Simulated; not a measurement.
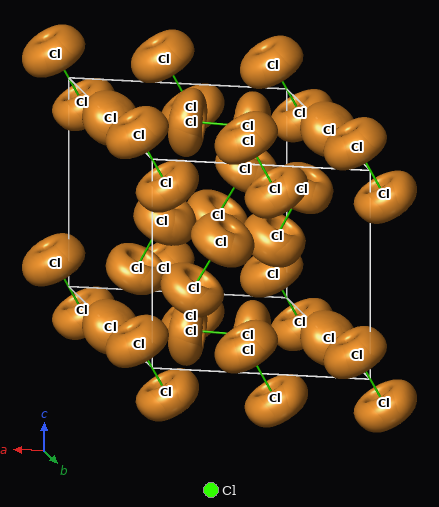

Figure. Cl (cell with a defect). Isosurface of the electron localisation function at 0.8 (orange), seen at an oblique angle. Only the valence region is drawn (cores and ρ < 0.01 e/Å³ removed). Sticks mark near contacts.

Computed without spin polarisation.

Theory: DFT PBEsol, scalar-relativistic, plane waves, PAW.

Core electrons are frozen (PAW), and the valence fields are smoothed inside the atomic spheres.

Describe the localisation domains.

Answer. The surface consists of 15 regions wrapped around Cl (the valence shell of each), counted in one cell of 15 atoms. Regions shared between cells count once.

Values along some short contacts:
Cl–Cl (2.03 Å): the ELF peaks at about 0.75 between the atoms.

The PBEsol relaxation behind this (15 atoms in its input) took 4.3 min of wall time on 4 threads of Arm Neoverse V2, with a peak memory of 1.3 GiB. The host was shared, and the program was a development build.
